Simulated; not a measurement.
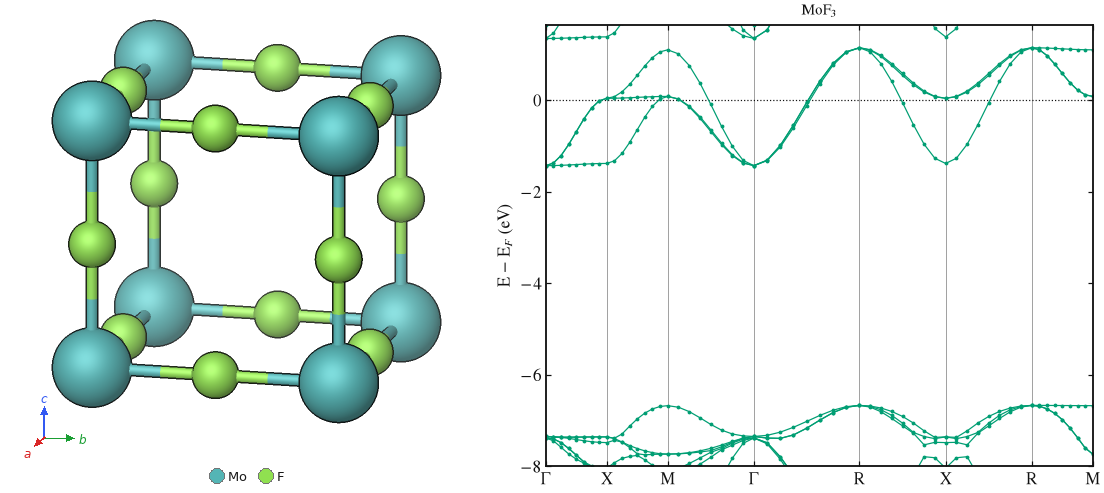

Band structure, beside the structure. Energies are counted from the Fermi level. The path runs straight from each named point to the next.

System: MoF₃, space group Pm-3m (No. 221), 4 atoms in the cell.

```yaml
crystal:
  lattice:
    - [3.89850, 0.00000, 0.00000]
    - [0.00000, 3.89850, 0.00000]
    - [0.00000, 0.00000, 3.89850]
  atoms:
    - { symbol: Mo, position: [0.00000, 0.00000, 0.00000] }
    - { symbol: F, position: [0.50000, 0.00000, 0.00000] }
    - { symbol: F, position: [0.00000, 0.50000, 0.00000] }
    - { symbol: F, position: [0.00000, 0.00000, 0.50000] }
```

Method: DFT, PBE, PAW with the program's default frozen-core files, scalar-relativistic, no spin polarisation, 9×9×9 k mesh, 420 eV cutoff.

Does this material conduct, going by its bands?

Answer. A metal: 3 bands cross the Fermi level along this path.

The electron count is odd and the run has no spin polarisation, so a magnetic state may lie lower. The cell is at 17 GPa in this functional.

The run behind this (4 atoms in its input) took 34 s of wall time on one thread (processor not recorded). The program was a development build.
